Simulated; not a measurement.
Start from this file.

```cif
data_structure
_symmetry_space_group_name_H-M 'P 1'
_symmetry_Int_Tables_number 1
_cell_length_a 2.8429
_cell_length_b 4.8476
_cell_length_c 6.1939
_cell_angle_alpha 96.997
_cell_angle_beta 101.989
_cell_angle_gamma 104.246
_cell_volume 79.57
loop_
_atom_site_label
_atom_site_type_symbol
_atom_site_fract_x
_atom_site_fract_y
_atom_site_fract_z
_atom_site_occupancy
Al1 Al 0.00000 0.00000 0.00000 1
Al2 Al 0.80000 0.20000 0.40000 1
Al3 Al 0.60000 0.40000 0.80000 1
Al4 Al 0.40000 0.60000 0.20000 1
Al5 Al 0.20000 0.80000 0.60000 1
```

### Give a crystallographic description of this input.

The element is aluminium. Strictly the space group is P-1 (No. 2, within 0.01 Å). It is a distorted form of a face-centred cubic structure, space group Fm-3m (No. 225) within 0.25 Å: face-centred cubic (Cu type). The cell holds five atoms. About every Al there are twelve Al in a cuboctahedral arrangement at 2.77 to 2.87 Å. The bonds build a three-dimensional framework.

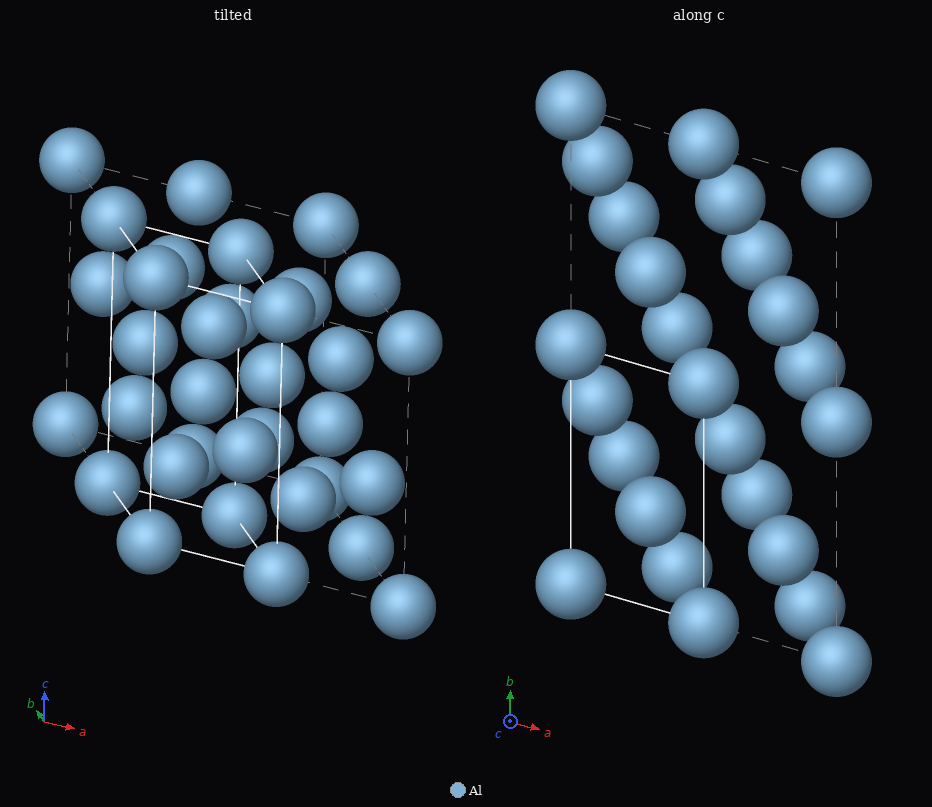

Crystal structure, spheres-only style, seen slightly off an axis and along the c axis. The structure is repeated 2×2×1 times; solid lines mark one unit cell.

The initial geometry was a structure based on an entry of the Crystallography Open Database. It was relaxed with the program, DFT PBE, scalar-relativistic, plane waves, PAW under a constraint or pressure on the cell, so some stress remains.

The PBE cell relaxation behind this (5 atoms in its input) took 11 s of wall time on 4 threads of Intel Xeon 6975P-C (Granite Rapids), with a peak memory of 0.67 GiB. Command: `dft run input.yaml --threads 4 --pin off --max-ram 10240MiB --backend cpu --events-out ev --progress --plain --runs-dir out`. The host was shared, so the time is rough. The program was a development build.
